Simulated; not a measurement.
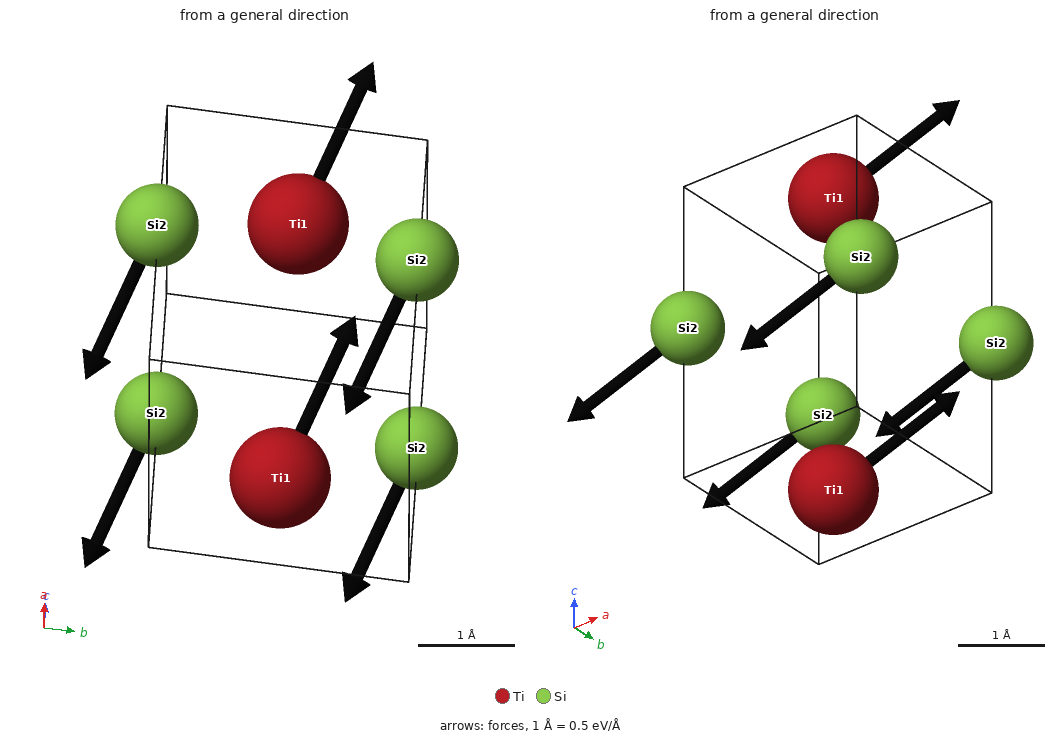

Spheres-only drawing of the structure, looking from two general directions. The simulation cell is drawn as a box. The arrows are the computed forces on the atoms.

System: TiSi. Theory: DFT r2SCAN, scalar-relativistic, plane waves, PAW. Numerical settings: a 500 eV plane-wave basis, a 12×12×10 grid in reciprocal space, Gaussian smearing of 0.15 eV, no spin polarisation.

Would an optimiser stop at this geometry?

No. The atoms still feel forces of up to about 0.69 eV/Å, far above a usual threshold of 0.01 to 0.03 eV/Å.

Identify the atom with the maximum force.

Ti1 and Si2, about 0.69 eV/Å.

The initial geometry was a structure listed in the Materials Project. The cell was then strained or its atoms displaced on purpose. A calculation with the program used it as input.

A run of the r2SCAN single point behind this (2 atoms in its input) took 59 s of wall time on one thread of Arm Neoverse V2, with a peak memory of 0.72 GiB. The host was shared, so the time is rough. The program was a development build.
